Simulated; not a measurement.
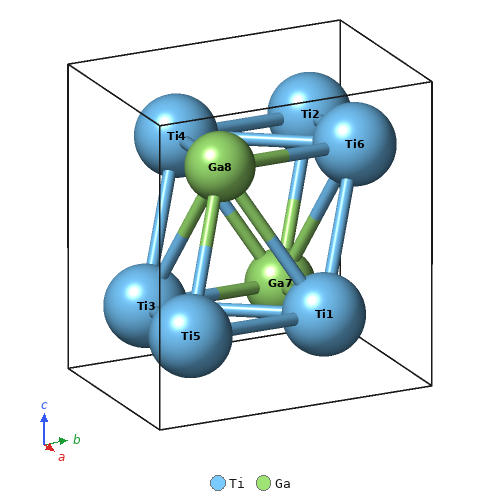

The system is Ti3Ga (P6_3/mmc, No. 194; 8 atoms in the cell); the picture shows the reference structure. The energy is mapped over volume and the cell's shape. The first coordinate is: volume per atom; the second: c/a of the conventional cell. Nothing is relaxed (fractional coordinates fixed). The grid has 7 × 7 points. Points are written as (first, second). Energies are in meV/atom, from the lowest grid point. These are results of DFT PBE, scalar-relativistic, plane waves, PAW, not measurements. Settings: cutoff 520 eV, k-mesh 9×9×10 in the order of the run's cell vectors, gaussian smearing 0.15 eV, no spin polarisation.

Its coordinates:

```yaml
crystal:
  lattice:
    - [5.70173, 0.00000, 0.00000]
    - [-2.85087, 4.93784, 0.00000]
    - [0.00000, 0.00000, 4.64872]
  atoms:
    - { symbol: Ti, position: [0.83001, 0.66003, 0.25000] }
    - { symbol: Ti, position: [0.16999, 0.83001, 0.75000] }
    - { symbol: Ti, position: [0.33997, 0.16999, 0.25000] }
    - { symbol: Ti, position: [0.16999, 0.33997, 0.75000] }
    - { symbol: Ti, position: [0.83001, 0.16999, 0.25000] }
    - { symbol: Ti, position: [0.66003, 0.83001, 0.75000] }
    - { symbol: Ga, position: [0.33333, 0.66667, 0.25000] }
    - { symbol: Ga, position: [0.66667, 0.33333, 0.75000] }
```

The input of one point:

```yaml
crystal:
  lattice:
    - [5.7017309777, 0.0, 0.0]
    - [-2.8508654888, 4.9378438722, 0.0]
    - [0.0, 0.0, 4.6487162647]
  atoms:
    - { symbol: Ti, position: [0.8300126842, 0.6600253685, 0.25] }
    - { symbol: Ti, position: [0.1699873158, 0.8300126842, 0.75] }
    - { symbol: Ti, position: [0.3399746315, 0.1699873158, 0.25] }
    - { symbol: Ti, position: [0.1699873158, 0.3399746315, 0.75] }
    - { symbol: Ti, position: [0.8300126842, 0.1699873158, 0.25] }
    - { symbol: Ti, position: [0.6600253685, 0.8300126842, 0.75] }
    - { symbol: Ga, position: [0.3333333333, 0.6666666667, 0.25] }
    - { symbol: Ga, position: [0.6666666667, 0.3333333333, 0.75] }
basis:
  ecutwfc: 520.0
kpoints:
  mp_grid: { grid: [9, 9, 10] }
hamiltonian:
  xc: pbe
scf:
  occupations: { method: gaussian, width: 0.15 }
output:
  forces: true
  stress: true
  eigenvalues: true
```

Range: volume per atom from 13.74 to 18.98 Å³; c/a of the conventional cell from 0.752 to 0.883.

### What landscape does the calculation give?

The lowest grid point is at (16.36 Å³, 0.815). No other kind of well shows on this grid. The highest grid point, (13.74 Å³, 0.752), lies 250 meV/atom above the lowest. Round the minimum the two coordinates are nearly uncoupled.

| c/a of the conventional cell ↓, volume per atom → | 13.74 | 14.62 | 15.49 | 16.36 | 17.23 | 18.11 | 18.98 |
| --- | --- | --- | --- | --- | --- | --- | --- |
| 0.883 | 244 | 121 | 56 | 36 | 49 | 89 | 149 |
| 0.860 | 219 | 98 | 35 | 16 | 31 | 72 | 133 |
| 0.837 | 206 | 86 | 22 | 4 | 19 | 61 | 123 |
| 0.815 | 204 | 83 | 19 | 0 | 15 | 57 | 119 |
| 0.794 | 212 | 89 | 24 | 4 | 18 | 59 | 121 |
| 0.773 | 228 | 103 | 36 | 14 | 27 | 67 | 127 |
| 0.752 | 250 | 123 | 54 | 30 | 41 | 79 | 138 |

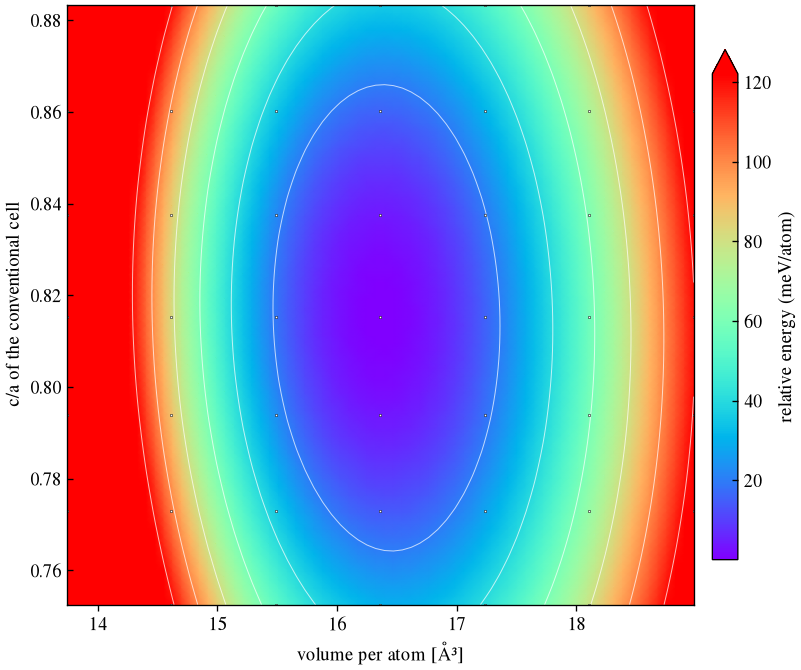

Drawn: a smooth colour map with a few white contour lines, dots at the grid points, one colour for all values above the top of the scale. Between grid points the surface is interpolated.

The whole map (49 points run) took 18 min on 4 threads of Arm Neoverse N1 (shared host).
